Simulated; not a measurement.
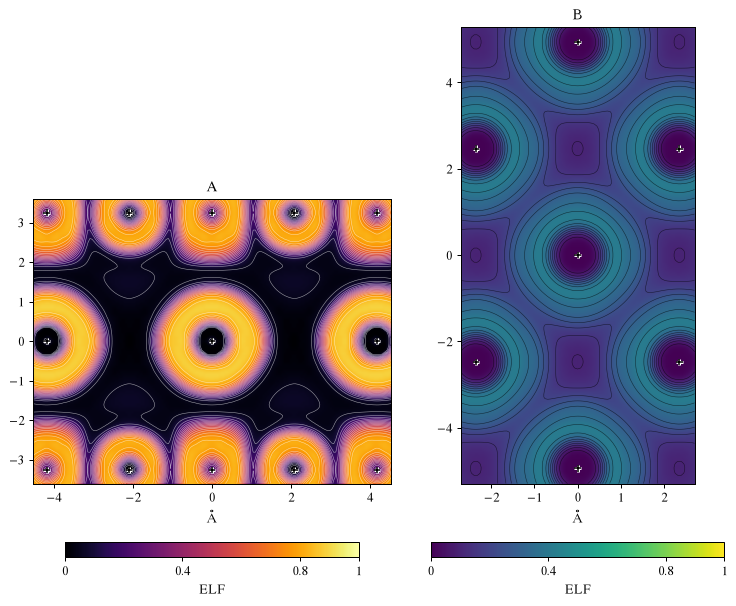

The electron localisation function of 2 systems, each on a plane through atoms (crosses mark nuclei in the plane).

Computed with DFT PBE, scalar-relativistic, plane waves, PAW.

System 1: Pb, the (11̄0) plane of the conventional cell. Space group I4/mmm; changed on purpose from its base cell (strain -0.0450 x Voigt [0, 0, 1, 0, 0, 0], atoms carried along); computed pressure about 5 GPa in this cell.

```
Pb
1.0
     2.46980   -2.46980    0.00000
     2.46980    2.46980    0.00000
     0.00000    0.00000    4.71732
Pb
2
Direct
  0.00000 0.00000 0.00000
  0.50000 0.50000 0.50000
```

System 2: BaZrO$_{3}$, the (11̄0) plane of the conventional cell. Space group P4/mmm; changed on purpose from its base cell (strain +0.1000 x Voigt [1, 1, 0, 0, 0, 0], atoms carried along); computed pressure about −15 GPa in this cell.

```
Ba Zr O
1.0
     4.59965    0.00000    0.00000
     0.00000    4.59965    0.00000
     0.00000    0.00000    4.18150
Ba Zr O
1 1 3
Direct
  0.50000 0.50000 0.50000
  0.00000 0.00000 0.00000
  0.50000 0.00000 0.00000
  0.00000 0.50000 0.00000
  0.00000 0.00000 0.50000
```

Question: Match each panel to its system.

Answer: Panel A is system 2, BaZrO$_{3}$: the plane holds Ba, Zr and O. Zr–O (2.09 Å): the ELF peaks at about 0.85 in the valence shell of O, 0.6 Å from its nucleus, and drops to about 0.20 between the two atoms; no localised pair shows between them. Panel B is system 1, Pb: the plane holds Pb. Pb–Pb (3.42 Å): the ELF is about 0.20 at the midpoint; no shared electron pair shows on this line.

Cost: of two timed runs behind this (PBE single point), the shorter took 6.8 s of wall time and the longer 7.8 s, on one thread of Arm Neoverse V1. Launch command: `dft run input.yaml --threads 1 --pin off --max-ram 2560MiB --backend cpu --events-out ev --progress --plain --runs-dir out`. The hosts were shared, and the program was a development build.
